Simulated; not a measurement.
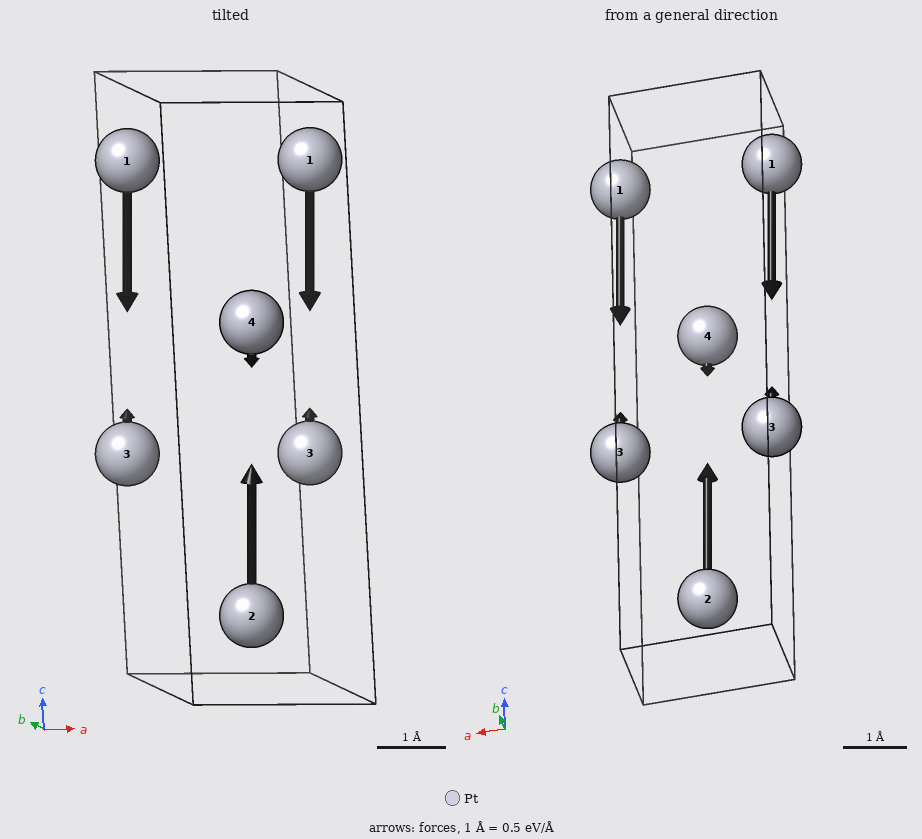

Shown here is a spheres-only view of the crystal, taken slightly off an axis and from a general direction. Thin lines show the simulation cell, with boundary atoms drawn in all their periodic places. The arrows are the computed forces on the atoms.

System: Pt. Setup: unnamed code, DFT r2SCAN, scalar-relativistic, plane waves, PAW; an energy cutoff of 500 eV, a 23×23×7 sampling of the Brillouin zone, Gaussian smearing of 0.15 eV, no spin polarisation.

Are the forces small enough to call this converged?

No. The atoms still feel forces of up to about 0.92 eV/Å, far above a usual threshold of 0.01 to 0.03 eV/Å.

Which atom is pushed hardest?

Pt1 and Pt2, about 0.92 eV/Å.

The structure comes from a structure listed in the Materials Project. The cell was then strained or its atoms displaced on purpose. It was run through an electronic-structure code as a DFT input.

Cost: the r2SCAN single point behind this (4 atoms in its input) took 80 s of wall time on 2 threads of AMD EPYC 9R45 (Zen 5), with a peak memory of 3.8 GiB. The host was shared with other jobs. The program was a development build.
